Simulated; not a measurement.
A series of calculations on ScGa3

**1. Relaxation**

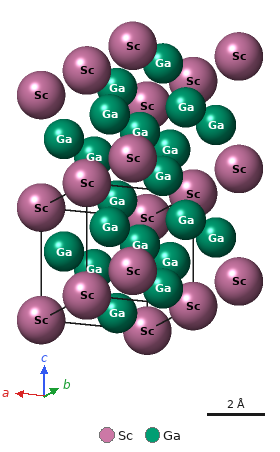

A crystal of ScGa3 (set up in Pm-3m), before the relaxation. A spheres-only model of the cell of the calculation, repeated 1 × 2 × 2 with one cell outlined, seen from a free direction.

All numbers below come from an electronic-structure code, DFT r2SCAN, scalar-relativistic, plane waves, PAW.

Input file:
```yaml
crystal:
  lattice:
    - [4.095, 0.0, 0.0]
    - [0.0, 4.095, 0.0]
    - [0.0, 0.0, 4.095]
  atoms:
    - { symbol: Sc, position: [0.0, 0.0, 0.0] }
    - { symbol: Ga, position: [0.0, 0.5, 0.5] }
    - { symbol: Ga, position: [0.5, 0.0, 0.5] }
    - { symbol: Ga, position: [0.5, 0.5, 0.0] }
basis:
  ecutwfc: 500
kpoints:
  mp_grid: { grid: [10, 10, 10] }
hamiltonian:
  xc: r2scan
scf:
  occupations: { method: gaussian, width: 0.1 }
output:
  forces: true
  stress: true
  eigenvalues: true
  write_density: true
  write_potential: true
  elf: true
  volumetric_format: npy
relax:
  adjacent_minimum: "off"
  f_tol: 0.005
  max_steps: 80
  cell: { stress_tol: 0.05 }
```

Command:
```bash
dft run input.yaml --threads 1 --pin off --max-ram 2560MiB --backend cpu --events-out ev --progress --plain --runs-dir out
```

Where does the relaxation end?

The energy falls by 0.9 meV per atom in 2 accepted moves (3 points after the start). All forces vanish by symmetry, so only the cell relaxes. The pressure goes from −1.20 to −0.03 GPa. At 1 point the geometry stayed and the basis and grid were re-selected for the new cell (energy shift of 0.1 meV per atom at most each time). The atoms keep their places relative to the cell (all moves are under 0.005 Å). Cell: a = b = c 4.095 → 4.075 Å (−0.5 %). Volume −1.4 %. Among the contacts that change: Sc1–Ga2 2.896 → 2.882 Å, Ga2–Ga3 2.896 → 2.882 Å. The space group stays Pm-3m (No. 221). The run took 68 s on 1 thread of Arm Neoverse V1, on a shared host, peak memory 0.54 GiB.

**2. A change**

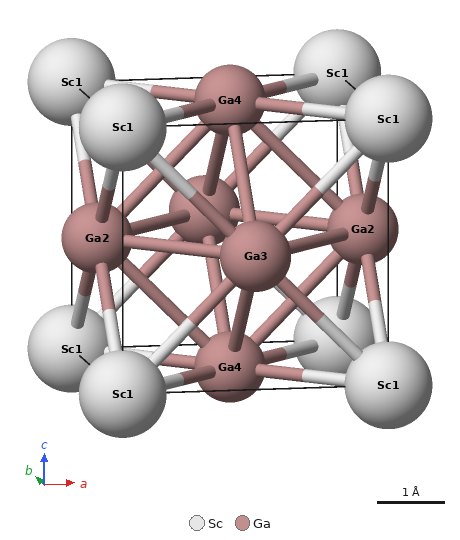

This is crystalline ScGa3 (set up in Pm-3m). A ball-and-stick model of the cell of the calculation, seen slightly off an axis.

Computed with an electronic-structure code, DFT r2SCAN, scalar-relativistic, plane waves, PAW. Settings: plane-wave cutoff 500 eV; k-point mesh 14 × 14 × 14; occupations gaussian; smearing width 0.1 eV; no spin polarisation.

The variant: Biaxial strain in the a–b plane, −2.0 %, is applied. The c axis and the atoms are relaxed.

Q: What does the calculation give for the changed structure?

A: The energy rises by 7.3 meV per atom. The pressure goes from −0.2 to 2.5 GPa. The principal stresses (compression positive) are 0.0 GPa along c and 3.8 GPa across it. The volume changes by −2.9 %, with a = b 4.075 → 3.994 Å (−2.0 %), c 4.075 → 4.120 Å (+1.1 %). The atoms keep their places relative to the cell (all moves are under 0.005 Å). Among the bonded contacts that change: Ga–Sc 2.882 → 2.824 to 2.869 Å, Ga–Ga 2.882 → 2.824 to 2.869 Å. The space group (tolerance 0.01 Å) goes from Pm-3m (No. 221) to P4/mmm (No. 123).

Drawn alike, the variant:

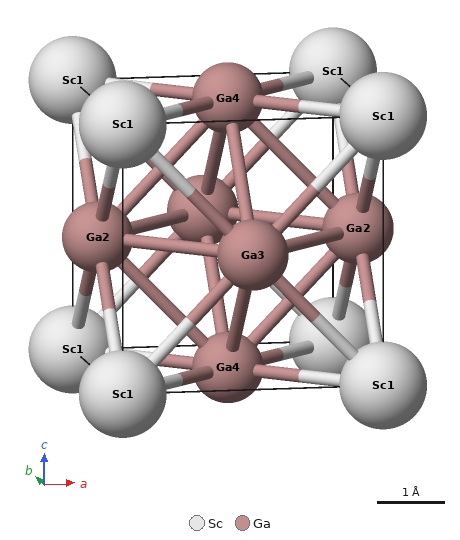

**3. Series**

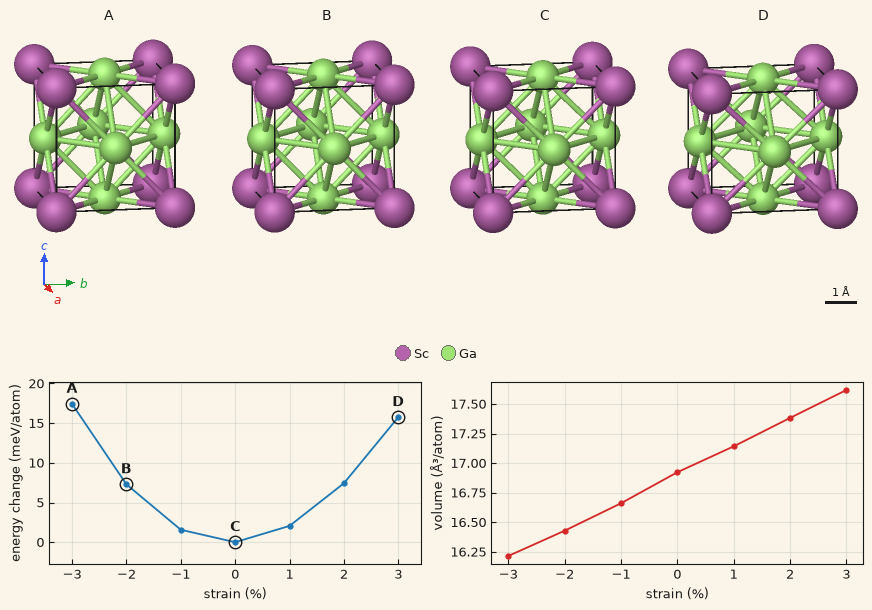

Members of a series of calculations on crystalline ScGa₃ (set up in Pm-3m), marked on the first curve. The picture is a ball-and-stick view of the cell of the calculation, seen slightly off an axis.

All numbers below come from DFT r2SCAN, scalar-relativistic, plane waves, PAW. Settings: plane-wave cutoff 500 eV; k-point mesh 14 × 14 × 14; occupations gaussian; smearing width 0.1 eV; no spin polarisation.

**Describe the series.**

Biaxial strain in the a–b plane, c and atoms relaxed. A (strain −3.0 %): energy change 17.4 meV/atom, volume 16.21 Å³ per atom. B (strain −2.0 %): energy change 7.3 meV/atom, volume 16.43 Å³ per atom. C (strain 0.0 %): energy change 0.0 meV/atom, volume 16.92 Å³ per atom. D (strain 3.0 %): energy change 15.8 meV/atom, volume 17.62 Å³ per atom. The rest compares A with D. The drawn cell changes as follows: a = b 3.953 → 4.198 Å (+6.2 %), c 4.150 → 3.999 Å (−3.6 %); the volume changes by +8.7 %. Some distances before and after: Ga–Sc 2.795 → 2.968 Å, Ga–Ga 2.795 → 2.968 Å, Ga–Ga 2.866 → 2.899 Å.
